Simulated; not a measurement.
The calculation's input:

```
crystal:
  lattice:
    - [4.0259492909, 0.0, 0.0]
    - [0.0, 4.0259492909, 0.0]
    - [0.0, 0.0, 5.5294047555]
  atoms:
    - { symbol: Zn, position: [0.0, -0.0085942464, -0.0191702371] }
    - { symbol: Zn, position: [0.5, 0.4914057536, -0.0191702371] }
    - { symbol: Se, position: [0.0, 0.5071151667, 0.2840159644] }
    - { symbol: Se, position: [0.5, 0.0071151667, 0.74772607] }
basis:
  ecutwfc: 520.0
kpoints:
  mp_grid: { grid: [8, 8, 6] }
hamiltonian:
  xc: pbesol
scf:
  occupations: { method: gaussian, width: 0.05 }
output:
  forces: true
  stress: true
  eigenvalues: true
  write_density: true
  write_potential: true
  elf: true
  volumetric_format: npy
```

Launched as:

```sh
dft run input.yaml --threads 2 --pin off --max-ram 4096MiB --backend cpu --events-out ev --progress --plain --runs-dir out
```

Below, planes, directions and counts refer to the conventional cell (a = 4.03 Å, b = 4.03 Å, c = 5.53 Å, α = 90.00°, β = 90.00°, γ = 90.00°).

Space group Pm; a cell that goes back to a database of computed crystals (as listed there, or changed since), not necessarily the ambient phase; not relaxed (largest force 1.8 eV/Å).

Level of theory: DFT PBEsol, scalar-relativistic, plane waves, PAW.

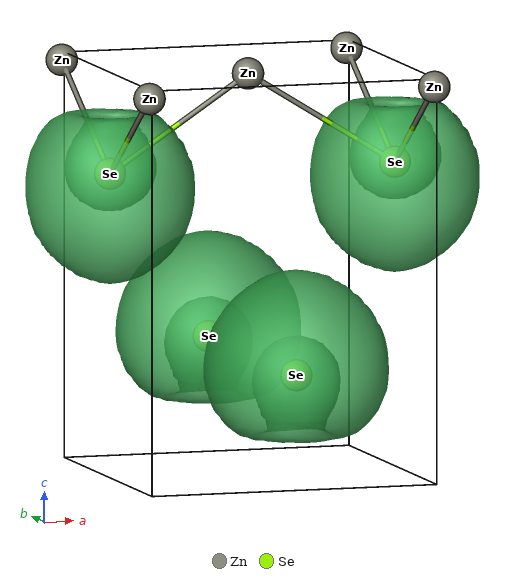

ZnSe. Isosurface of the ELF at 0.7 (green), seen slightly off an axis. Core shells and regions of very low density are left out. Sticks mark near contacts.

Describe the localisation domains.

Answer. At this value the surface marks out two regions wrapped around Se (the valence shell of each), counted in one cell of 4 atoms. Regions shared between cells count once. Along the contacts the grid gives the following. Zn–Se (2.34 Å): the ELF is about 0.55 at the midpoint. Zn–Se (2.39 Å): the ELF is about 0.55 at the midpoint.

Metal or insulator at this level of theory?

Answer. It is gapped, with a Kohn–Sham gap of 1.4 eV at the computed k-points, an upper bound to the gap of this method.

Time and hardware: the PBEsol single point behind this (4 atoms in its input) took 16 s (wall time) on 2 threads of Intel Xeon 6975P-C (Granite Rapids), with a peak memory of 0.69 GiB. The host was shared, so the time is rough. The program was a development build.
